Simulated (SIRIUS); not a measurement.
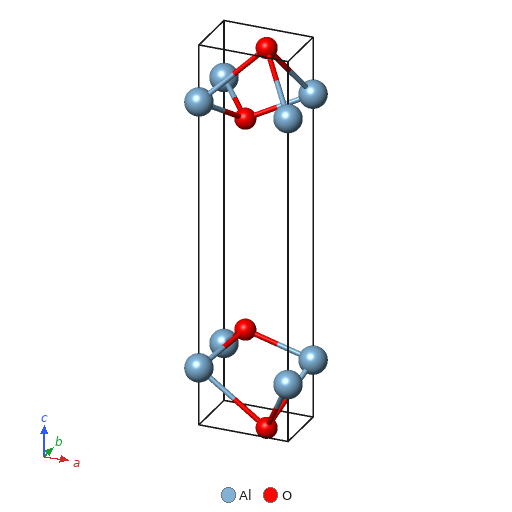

System: Al₂O₃, space group P-6m2 (No. 187). The picture shows the conventional cell.

Structure:
```
Al O
1.0
     2.88432    0.00000    0.00000
    -1.44216    2.49790    0.00000
     0.00000    0.00000    9.33675
Al O
2 3
Direct
  0.00000 0.00000 0.85001
  0.00000 0.00000 0.14999
  0.33333 0.66667 0.77768
  0.66667 0.33333 0.00000
  0.33333 0.66667 0.22232
```

Calculation (SIRIUS 7.12.0): all-electron LAPW DFT, no spin polarisation; energies at scaled volumes of the given cell, shape and fractions fixed, counted from the fit's minimum, third-order Birch-Murnaghan fit. Level: LDA.

- k mesh: 7×7×2
- occupations: Fermi–Dirac
- smearing width: 0.05 eV
- potentials: all electron FP LAPW
- program settings: basis apw+lo standard, gk cutoff 5.37 1/bohr, pw cutoff 28 1/bohr

Describe the result: the energy against volume. The volume takes the values 12.65, 12.92, 13.18, 13.45, 13.72, 13.99, 14.26 Å³/atom.

A third-order Birch–Murnaghan fit gives V0 = 12.82 Å³/atom, B0 = 157 GPa and B′ = 4.1. The energy is 1.20 meV/atom at volume 12.65 Å³/atom and 65.91 meV/atom at 14.26 Å³/atom; the lowest computed point is at volume 12.92 Å³/atom (0.38 meV/atom).

```csv
volume (Å³/atom),energy (meV/atom)
12.65,1.20
12.92,0.38
13.18,4.76
13.45,13.95
13.72,27.59
13.99,45.06
14.26,65.91
```

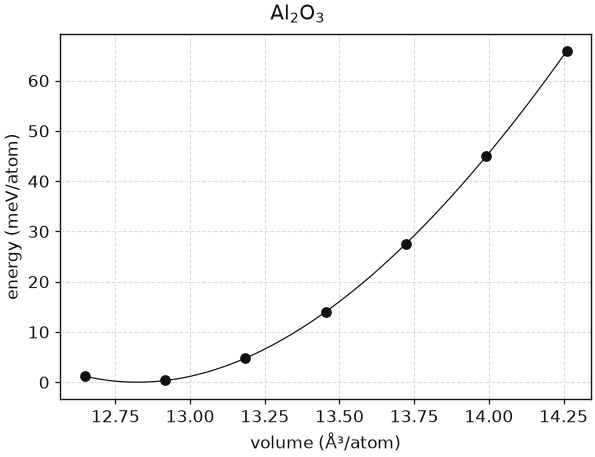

Limits of the calculation: the atomic fractions, and in a volume scan the shape, are frozen while scaling, which makes layered, chain and framework solids too stiff.

The LDA equation of state behind this (5 atoms in its input) needed 18 min of wall time on 2 threads of Intel Xeon 6975P-C (Granite Rapids). The host was shared with other jobs, which can slow a run.
